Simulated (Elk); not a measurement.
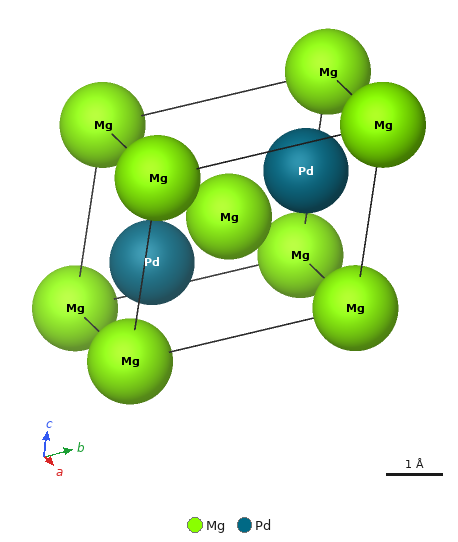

**Figure 1.** The structure as given in the input (spheres-only view of the cell of the calculation, seen slightly off an axis).

**Density-of-states calculation of MgPd**

- system: MgPd (4 atoms in the cell)
- method: DFT, PBE, all-electron APW+lo, core hole, Dirac cores, scalar-relativistic bands, no spin polarisation (Elk 11.2.3 (patched build))

The structure derives from an entry of the Crystallography Open Database. It belongs to a series of runs on one base structure; here: hole of 1 electron in 2p3/2 of atom 3 (Pd).

The input (elk.in):
```
tasks
  0
  10

xctype
  20

rgkmax
  7.0

gmaxvr
  12.0

lmaxapw
  8

lmaxo
  6

lmaxi
  3

nrmtscf
  1.5

nempty
  10

epspot
  1e-06

epsengy
  1e-05

maxscl
  120

lradstp
  4

swidth
  0.003

sppath
  './'

avec
  0.00000000000 5.97153455382 5.97153455382
  5.97153455382 0.00000000000 5.97153455382
  5.97153455382 5.97153455382 0.00000000000

atoms
  3
  'Mg.in'
  2
  0.000000000000 0.000000000000 0.000000000000   0.000 0.000 0.000
  0.500000000000 0.500000000000 0.500000000000   0.000 0.000 0.000
  'Pd_h1.in'
  1
  0.250000000000 0.250000000000 0.250000000000   0.000 0.000 0.000
  'Pd.in'
  1
  0.750000000000 0.750000000000 0.750000000000   0.000 0.000 0.000

ngridk
  7 7 7

wplot
  150 100 1
  -0.45 0.75
```

Launch command:
```bash
OMP_NUM_THREADS=1 elk
```

Standard output:
```
┌─────────────────────────────────┐
│ Elk code version 11.2.3 started │
└─────────────────────────────────┘

Info(readinput): the functional depends on the density's gradient
 twice the muffin-tin radial points are taken where nrmtscf is not given

┌──────────────────┐
│ Current task : 0 │
└──────────────────┘

Info(findsymcrys): atomic basis shift (lattice) :
  0.7500000000      0.7500000000      0.7500000000
See GEOMETRY.OUT for new atomic positions

┌───────────────────┐
│ Current task : 10 │
└───────────────────┘

Info(writedos):
 Total density of states written to TDOS.OUT

 Partial density of states written to PDOS_Sss_Aaaaa.OUT
 for all species and atoms

 Spin-quantisation axis :    0.000000000       0.000000000       1.000000000

 Eigenvalues of a random matrix symmetrised with the site
 symmetries in the Yₗₘ basis written to ELMIREP.OUT for all
 species and atoms. Degenerate eigenvalues correspond to
 irreducible representations of each site symmetry group

 Interstitial density of states written to IDOS.OUT

 Fermi energy is at zero in plots

 DOS units are states/Hartree/unit cell

┌──────────────────┐
│ Elk code stopped │
└──────────────────┘
```

INFO.OUT (set-up, first and last loops):
```
┌─────────────────────────┐
│ Elk code version 11.2.3 │
└─────────────────────────┘

All units are atomic (Hartree, Bohr, etc.)

┌─────────────────────────────────────────────────┐
│ Ground-state run starting from atomic densities │
└─────────────────────────────────────────────────┘

Lattice vectors :
   0.000000000       5.971534554       5.971534554
   5.971534554       0.000000000       5.971534554
   5.971534554       5.971534554       0.000000000

Reciprocal lattice vectors :
 -0.5260946956      0.5260946956      0.5260946956
  0.5260946956     -0.5260946956      0.5260946956
  0.5260946956      0.5260946956     -0.5260946956

Unit cell volume      :    425.8805876
Brillouin zone volume :   0.5824407607

Muffin-tin inner radius fraction :   0.1000000000E-01

Nuclei treated as point charges

Species : 1 (Mg)
 parameters loaded from : Mg.in
 name : magnesium
 nuclear charge    :   -12.00000000
 electronic charge :    12.00000000
 atomic mass :    44305.30466
 muffin-tin radius :    2.250000000
 number of radial points in muffin-tin :    597
 inner part over the whole radius :   0.9043262111E-02
 number on inner part of muffin-tin    :    417
 approximate nuclear radius :   0.5710277704E-04
 number of mesh points to nuclear radius :    192
 atomic positions (lattice), magnetic fields (Cartesian) :
  1 :  -0.25000000 -0.25000000 -0.25000000    0.00000000  0.00000000  0.00000000
  2 :   0.25000000  0.25000000  0.25000000    0.00000000  0.00000000  0.00000000

Species : 2 (Pd_h1)
 parameters loaded from : Pd_h1.in
 name : palladium
 nuclear charge    :   -46.00000000
 electronic charge :    46.00000000
 atomic mass :    193991.7927
 muffin-tin radius :    2.660000000
 number of radial points in muffin-tin :    749
 inner part over the whole radius :   0.9524085056E-02
 number on inner part of muffin-tin    :    537
 approximate nuclear radius :   0.8586907259E-04
 number of mesh points to nuclear radius :    278
 atomic positions (lattice), magnetic fields (Cartesian) :
  1 :   0.00000000  0.00000000  0.00000000    0.00000000  0.00000000  0.00000000

Species : 3 (Pd)
 parameters loaded from : Pd.in
 name : palladium
 nuclear charge    :   -46.00000000
 electronic charge :    46.00000000
 atomic mass :    193991.7927
 muffin-tin radius :    2.660000000
 number of radial points in muffin-tin :    749
 inner part over the whole radius :   0.9524085056E-02
 number on inner part of muffin-tin    :    537
 approximate nuclear radius :   0.8586907259E-04
 number of mesh points to nuclear radius :    278
 atomic positions (lattice), magnetic fields (Cartesian) :
  1 :   0.50000000  0.50000000  0.50000000    0.00000000  0.00000000  0.00000000

Total number of atoms per unit cell :    4
Total muffin-tin volume :    253.1011220
 ratio of muffin-tin to unit cell volume :   0.5943006780

Spin treatment :
 spin-unpolarised

Number of Bravais lattice symmetries :   48
Number of crystal symmetries         :   48
Crystal has inversion symmetry
Real symmetric eigensolver will be used

k-point grid :      7     7     7
k-point offset :    0.000000000       0.000000000       0.000000000
k-point set is reduced with full crystal symmetry group
Total number of k-points :       20

Muffin-tin radius times maximum |G+k| :    7.000000000
 using average radius
Maximum |G+k| for APW functions       :    2.851323829
Maximum (1/2)|G+k|²                   :    4.065023789
Maximum |G| for potential and density :    12.00000000
Constant for pseudocharge density :    8
 order of it for each species :   15  15  15
 order of it for pair densities of each species (exact exchange by exxq0 0: 15) :    7  11  11
Radial integration step length :    4

G-vector grid sizes :     35    35    35
Number of G-vectors :    12387

Maximum angular momentum used for
 APW functions            :    8
 outer part of muffin-tin :    6
 inner part of muffin-tin :    3

Total nuclear charge    :   -116.0000000
Total core charge       :    59.00000000
Total valence charge    :    57.00000000
Total excess charge     :    0.000000000
Total electronic charge :    116.0000000

Effective Wigner radius, rₛ :   0.9570039905

Number of empty states         :     40
Total number of valence states :     69
Total number of core states    :     60

Third-order local-orbitals added for an l without core states : T
Total number of local-orbitals :     78

Exchange-correlation functional :     20     0     0
 Perdew-Burke-Ernzerhof, Phys. Rev. Lett. 77, 3865 (1996)
 gradient requirement :    1
 generalised gradient approximation (GGA)

Smearing type :    3
 Fermi-Dirac
Smearing width :   0.3000000000E-02
Effective electronic temperature (K) :    947.3250744

Mixing type :    3
 Broyden mixing, J. Phys. A: Math. Gen. 17, L317 (1984)

Kohn-Sham potential initialised from atomic data

┌──────────────────────────────┐
│ Self-consistent loop started │
└──────────────────────────────┘

┌─────────────────┐
│ Loop number : 1 │
└─────────────────┘

Energies :
 Fermi                       :     0.17358197007440
 sum of occupied eigenvalues :     -6199.4782561159
 electron kinetic            :      10809.328648937
 core electron kinetic       :      10328.561470872
 Coulomb                     :     -20872.099093128
 Coulomb potential           :     -16631.154935273
 nuclear-nuclear             :     -1222.0693947490
 electron-nuclear            :     -22702.769193156
 Hartree                     :      3052.7394947772
 Madelung                    :     -12556.521625492
 xc potential                :     -377.65196978066
 exchange                    :     -309.90902952907
 correlation                 :     -5.8317844162445
 electron entropic           :    -0.18929732379971E-02
 total energy                :     -10378.513151109

Charges :
 core                        :    59.00000000
 valence                     :    57.00000000
 interstitial                :    4.842445911
 muffin-tins (core leakage)
  species : 1 (Mg)
   atom 1                    :    10.82267425     ( -0.3426215036E-06)
   atom 2                    :    10.82267425     ( -0.3426215036E-06)
  species : 2 (Pd_h1)
   atom 1                    :    45.17212461     ( -0.2298851609E-05)
  species : 3 (Pd)
   atom 1                    :    44.34008098     ( -0.2382405341E-05)
 total in muffin-tins        :    111.1575541
 total calculated charge     :    115.9994879
 total charge                :    116.0000000
 error                       :   0.5120851949E-03

┌─────────────────┐
│ Loop number : 2 │
└─────────────────┘

Energies :
 Fermi                       :     0.17236298865118
 sum of occupied eigenvalues :     -6199.7712688077
 electron kinetic            :      10809.709312200
 core electron kinetic       :      10328.248996928
 Coulomb                     :     -20872.906902605
 Coulomb potential           :     -16630.241388312
 nuclear-nuclear             :     -1222.0693947490
 electron-nuclear            :     -22705.333168268
 Hartree                     :      3054.4956604124
 Madelung                    :     -12557.786208449
 xc potential                :     -379.23919269559
 exchange                    :     -309.97159982506
 correlation                 :     -5.8319391780014
 electron entropic           :    -0.18962726603616E-02
 total energy                :     -10379.003025680

Charges :
 core                        :    59.00000000
 valence                     :    57.00000000
 interstitial                :    4.803356428
 muffin-tins (core leakage)
  species : 1 (Mg)
   atom 1                    :    10.81395500     ( -0.3426215049E-06)
   atom 2                    :    10.81395500     ( -0.3426215049E-06)
  species : 2 (Pd_h1)
   atom 1                    :    45.16435756     ( -0.2298852813E-05)
  species : 3 (Pd)
   atom 1                    :    44.40437602     ( -0.2382417119E-05)
 total in muffin-tins        :    111.1966436
 total calculated charge     :    115.9994837
 total charge                :    116.0000000
 error                       :   0.5162992494E-03

RMS change in Kohn-Sham potential (target) :   0.6507250466     (  0.1000000000E-05)
Absolute change in total energy (target)   :   0.4898745713     (  0.1000000000E-04)

[... loops left out ...]

┌──────────────────┐
│ Loop number : 19 │
└──────────────────┘

Energies :
 Fermi                       :     0.24062667213846
 sum of occupied eigenvalues :     -6196.4960813454
 electron kinetic            :      10826.408102908
 core electron kinetic       :      10327.888807377
 Coulomb                     :     -20887.878689629
 Coulomb potential           :     -16609.821694286
 nuclear-nuclear             :     -1222.0693947490
 electron-nuclear            :     -22756.249279513
 Hartree                     :      3090.4399846328
 Madelung                    :     -12582.967842486
 xc potential                :     -413.08248996676
 exchange                    :     -311.26867292976
 correlation                 :     -5.8372844163354
 electron entropic           :    -0.13089862394171E-02
 total energy                :     -10378.577853054

Charges :
 core                        :    59.00000000
 valence                     :    57.00000000
 interstitial                :    4.038630324
 muffin-tins (core leakage)
  species : 1 (Mg)
   atom 1                    :    10.66163155     ( -0.3426215081E-06)
   atom 2                    :    10.66163155     ( -0.3426215081E-06)
  species : 2 (Pd_h1)
   atom 1                    :    45.25618735     ( -0.2298883654E-05)
  species : 3 (Pd)
   atom 1                    :    45.38191922     ( -0.2382571537E-05)
 total in muffin-tins        :    111.9613697
 total calculated charge     :    115.9993845
 total charge                :    116.0000000
 error                       :   0.6154598492E-03

RMS change in Kohn-Sham potential (target) :   0.1804006086E-07 (  0.1000000000E-05)
Absolute change in total energy (target)   :   0.6997724995E-05 (  0.1000000000E-04)

Convergence targets achieved

┌──────────────────┐
│ Loop number : 20 │
└──────────────────┘

Energies :
 Fermi                       :     0.24062666618349
 sum of occupied eigenvalues :     -6196.4960822343
 electron kinetic            :      10826.408102362
 core electron kinetic       :      10327.888806986
 Coulomb                     :     -20887.878690101
 Coulomb potential           :     -16609.821694271
 nuclear-nuclear             :     -1222.0693947490
 electron-nuclear            :     -22756.249280474
 Hartree                     :      3090.4399851228
 Madelung                    :     -12582.967842965
 xc potential                :     -413.08249032628
 exchange                    :     -311.26867295080
 correlation                 :     -5.8372844168707
 electron entropic           :    -0.13089862423937E-02
 total energy                :     -10378.577854092

Charges :
 core                        :    59.00000000
 valence                     :    57.00000000
 interstitial                :    4.038630326
 muffin-tins (core leakage)
  species : 1 (Mg)
   atom 1                    :    10.66163155     ( -0.3426215072E-06)
   atom 2                    :    10.66163155     ( -0.3426215072E-06)
  species : 2 (Pd_h1)
   atom 1                    :    45.25618736     ( -0.2298884329E-05)
  species : 3 (Pd)
   atom 1                    :    45.38191921     ( -0.2382571861E-05)
 total in muffin-tins        :    111.9613697
 total calculated charge     :    115.9993845
 total charge                :    116.0000000
 error                       :   0.6154604948E-03

┌──────────────────────────────┐
│ Self-consistent loop stopped │
└──────────────────────────────┘

Wrote STATE.OUT
```

File EVALCORE.OUT:
```
Species :    1 (Mg), atom :    1
 n =  1, l =  0, k =  1 :   -45.87338262

Species :    1 (Mg), atom :    2
 n =  1, l =  0, k =  1 :   -45.87338262

Species :    2 (Pd_h1), atom :    1
 n =  1, l =  0, k =  1 :   -893.5823552
 n =  2, l =  0, k =  1 :   -132.9038564
 n =  2, l =  1, k =  1 :   -124.0484506
 n =  2, l =  1, k =  2 :   -118.0725111
 n =  3, l =  0, k =  1 :   -24.22439290
 n =  3, l =  1, k =  1 :   -20.59764913
 n =  3, l =  1, k =  2 :   -19.52680670
 n =  3, l =  2, k =  2 :   -13.07028712
 n =  3, l =  2, k =  3 :   -12.84537483

Species :    3 (Pd), atom :    1
 n =  1, l =  0, k =  1 :   -887.3511568
 n =  2, l =  0, k =  1 :   -129.3088570
 n =  2, l =  1, k =  1 :   -119.9206722
 n =  2, l =  1, k =  2 :   -114.0625689
 n =  3, l =  0, k =  1 :   -23.10139733
 n =  3, l =  1, k =  1 :   -19.39671018
 n =  3, l =  1, k =  2 :   -18.37548440
 n =  3, l =  2, k =  2 :   -11.81854997
 n =  3, l =  2, k =  3 :   -11.61489986
```

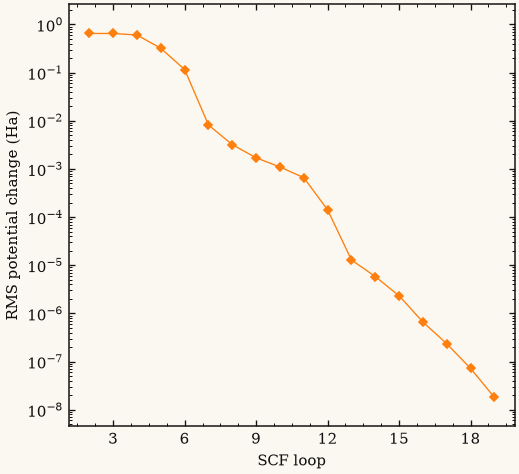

**Figure 2.** Convergence of the self-consistent field: RMS potential change against the SCF loop. The residual falls at every step.

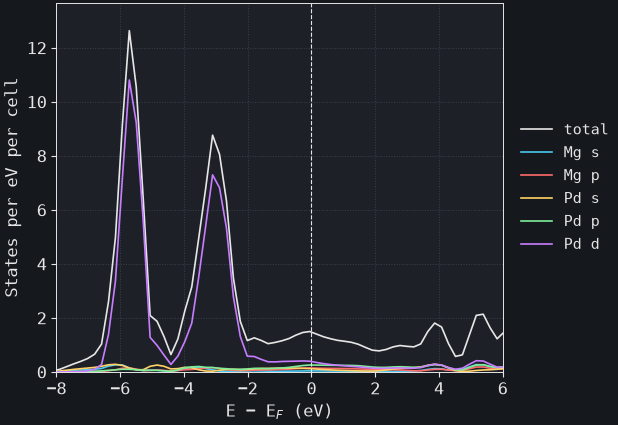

**Figure 3.** Density of states (resolved by atom and angular momentum inside the muffin-tin spheres), with energies from the Fermi level.

Key numbers:

```csv
quantity,value
outcome,converged
space group (tolerance 0.01 Å),Pm-3m (221)
total energy,−10378.577854 hartree
Fermi energy,0.240627 hartree
hardware,"1 thread of Arm Neoverse V1, 24 GiB of memory available, shared host"
wall time,31 s
peak memory,0.07 GiB
```
